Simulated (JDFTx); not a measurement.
## Energy of KCl along an even scaling of the cell

System: KCl (Pm-3m, 2 atoms in the cell).
Method: Kohn-Sham DFT of a periodic cell, PBE, PseudoDojo-SR-PBE-0.5-standard, no spin polarisation (JDFTx 1.7.0 (patched build)).

The 7 runs differ only in the geometry, by an even scaling of the cell at fixed fractional positions. The structure derives from a Materials Project entry.

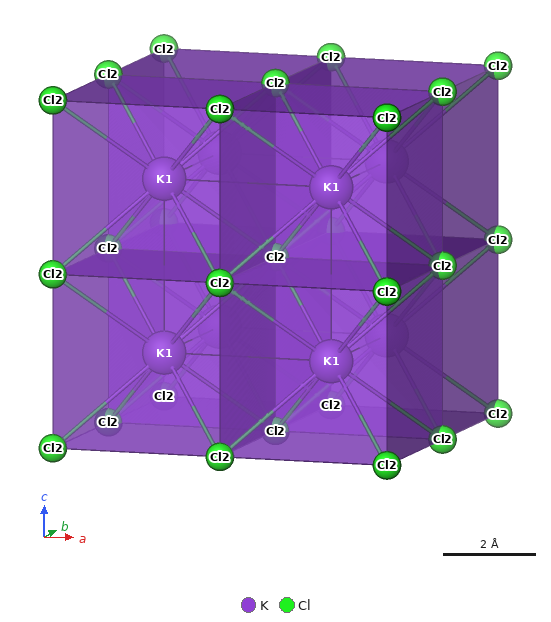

Figure 1. The structure of run 4 (polyhedral view of the cell of the calculation, seen slightly off an axis; polyhedra are completed across the faces of the cell; atoms are numbered from 1 in the order of the input).

**Input of run 4**
```
lattice \
    7.2550289788     0.0000000000     0.0000000000 \
    0.0000000000     7.2550289788     0.0000000000 \
    0.0000000000     0.0000000000     7.2550289788
coords-type Lattice
ion K      0.0000000000     0.0000000000     0.0000000000 1
ion Cl     0.5000000000     0.5000000000     0.5000000000 1

ion-species pseudo/K.upf
ion-species pseudo/Cl.upf
elec-cutoff 37 296
elec-ex-corr gga-PBE
kpoint-folding 7 7 7
elec-smearing Fermi 0.0018374661
elec-n-bands 14
electronic-SCF nIterations 100 energyDiffThreshold 1e-09
electronic-minimize nIterations 30 energyDiffThreshold 1e-7
forces-output-coords Cartesian

dump-name run.$VAR
dump End Ecomponents EigStats BandEigs Kpoints Forces Stress
```

Command:
```bash
jdftx -c 1 -i KCl.in -o KCl.out
```

Run 6 differs from it as follows:
```diff
-    7.2550289788     0.0000000000     0.0000000000 \
-    0.0000000000     7.2550289788     0.0000000000 \
-    0.0000000000     0.0000000000     7.2550289788
+    7.3505008348     0.0000000000     0.0000000000 \
+    0.0000000000     7.3505008348     0.0000000000 \
+    0.0000000000     0.0000000000     7.3505008348
```

**Results, with one run withheld**

```tsv
run	volume per atom (Å³)	free energy per atom, from the lowest run given (meV)	pressure (GPa)	gap on the mesh (eV)
1	26.596	5.91	1.25	5.09
2	27.162	2.36	0.76	5.00
3	27.728	0.44	0.32	4.91
4	28.294	0.00	−0.07	4.82
5	28.860	0.85	−0.41	4.74
6	29.426	?	?	?
7	29.991	5.91	−1.00	4.59
```

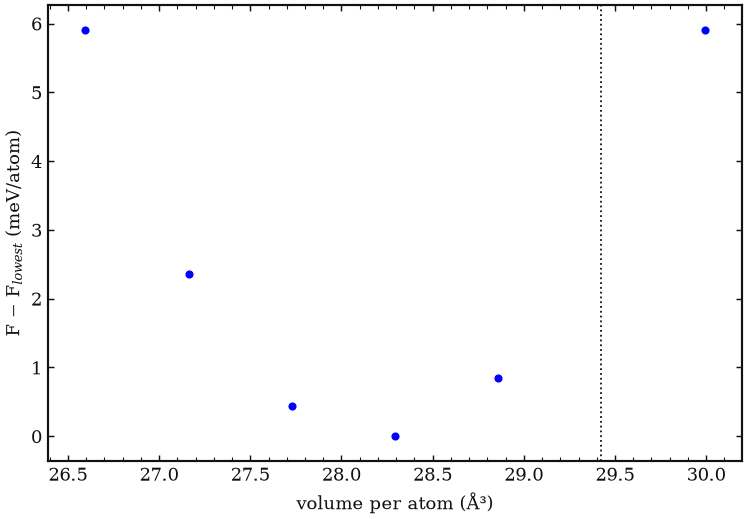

Figure 2. Free energy per atom of the runs given; the dotted line marks run 6.

Estimate the energy of run 6 from the others.

A cubic polynomial in V^(−2/3) (the Birch–Murnaghan form), fitted to the 6 runs given, misses them by at most 0.01 meV per atom. With x = V^(−2/3) − 0.10827 Å⁻², it reads F = 0.0099413 + 206.05 x + 3.1924e+05 x² + 1.111e+06 x³ (meV per atom). At run 6 it gives 2.87 meV per atom, and the run itself gives 2.87. The slope of the fit gives a pressure −dF/dV of −0.72 GPa there, and the run prints −0.72 GPa. The fit has its minimum at 28.196 Å³ per atom, where V d²F/dV² gives 18.7 GPa: the bulk modulus at this level, since symmetry fixes the shape and the positions. The gap on the mesh goes, without turning, from 5.09 eV in run 1 to 4.59 eV in run 7; run 6 has 4.66 eV. These are gaps of this functional on this mesh, which can miss the band edges; they aren't the measured gap.

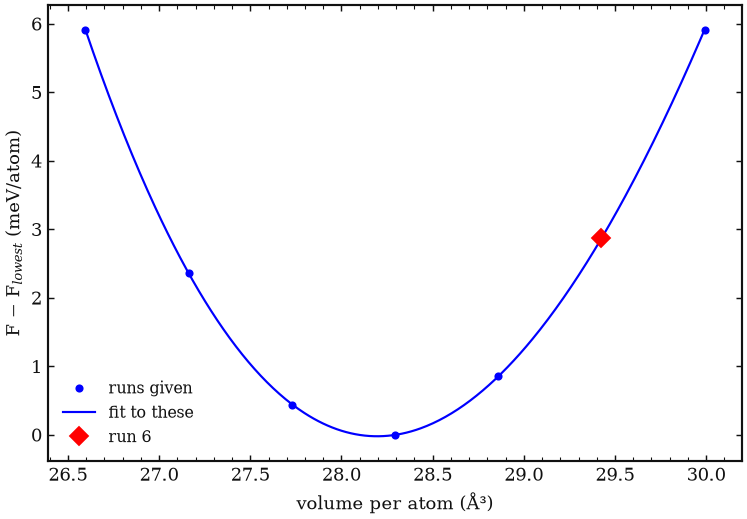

Figure 3. The fit and the withheld run.

**Some lines of the output (run 6)**
```
[...]
unit cell volume = 397.147
     Etot =      -43.5703576827582353
        F =      -43.5703576827582353
	HOMO-LUMO gap: +0.171224
	Optical gap  : +0.177658 at state 0 ( [ +0.000000 +0.000000 +0.000000 ] spin 0 )
```

Notes on the run: WARNING: large normalization error in atomic orbital 2s (integral: 0.980832).

Cost: 7 timed runs behind this (PBE equation of state; inputs of 2 atoms) took 42 to 76 s of wall time each (median 44 s), on one thread of Arm Neoverse V2. The hosts were shared with other jobs.
